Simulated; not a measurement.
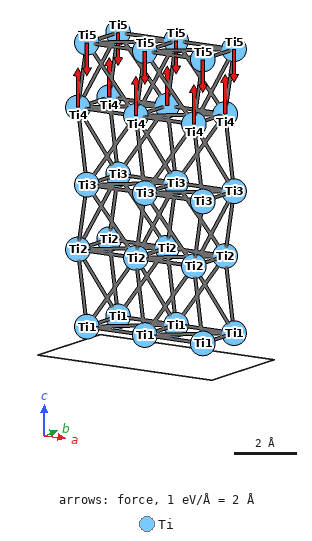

Starting geometry of a slab of composition Ti (cut from the P6_3/mmc phase) with the computed forces as red arrows. A ball-and-stick model of the 3 × 2 repeat of the cell, outlined in the plane, without the vacuum, seen slightly off an axis.

Case: clean slab, lower half held. The slab is the (0 0 1) face of Ti. 2 atoms are held fixed.

All numbers below come from an electronic-structure code, DFT r2SCAN, scalar-relativistic, plane waves, PAW. Set-up: plane-wave cutoff 500 eV; k-point mesh 12 × 12 × 1; occupations gaussian; smearing width 0.1 eV; no spin polarisation; dipole correction; atoms relaxed in a fixed cell; force threshold 0.03 eV/Å; at most 70 steps.

Question: What follows when this structure is relaxed?

Answer: It isn't relaxed: the largest force vector, on Ti4, is 0.66 eV/Å. The atoms end up moving mostly along the starting forces (cosine between the two patterns 0.99). Ti5 moves most: 0.089 Å along the normal (−c). The cell stays as it was. Some distances before and after: Ti4–Ti5 2.872 → 2.737 Å, Ti3–Ti4 2.872 → 2.926 Å, Ti2–Ti3 2.872 → 2.883 Å. The energy falls by 57.3 meV per cell of the calculation in 2 accepted moves (3 points after the start). The largest force component left free by the constraints goes from 0.66 to 0.019 eV/Å. 1 step only repeated the SCF at the same geometry.

A run of the r2SCAN relaxation behind this (5 atoms in its input) needed 35 s of wall time on 2 threads of Intel Xeon 6975P-C (Granite Rapids), with a peak memory of 1 GiB. Command: `dft run input.yaml --threads 2 --pin off --max-ram 5120MiB --backend cpu --events-out ev --progress --plain --runs-dir out`. The host was shared, so the time is rough. The program was a development build.
